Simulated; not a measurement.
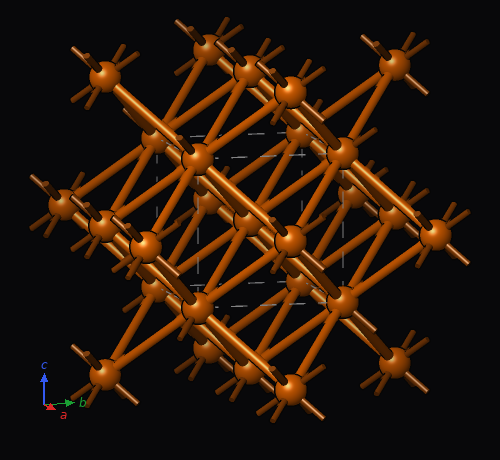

A cut-out of a periodic net derived from a crystal structure. Nodes are coloured by topological kind. Edges to nodes outside the piece are drawn as stubs.

**Describe the net.**

A uninodal 8-connected, three-periodic net. It is the bcu net, known from CsCl and the body-centred cubic metals.

**Give point symbol and coordination sequence.**

4^24.6^4, sequence 8, 26, 56, 98.

Origin of the net. LiAu (space group Pm-3m, No. 221): coordinates from a relaxation at a target pressure of 15 GPa with the program, DFT PBE, scalar-relativistic, plane waves, PAW. Bonds are taken as Au–Li below 2.9 Å; no other contact counts. Simplification: prune 0- and 1-connected atoms, fold 2-connected ones into links. Li and Au are 8-connected nodes.

Cost: the run behind this (2 atoms in its input) took 8 s on one thread (processor not recorded). The program was a development build.
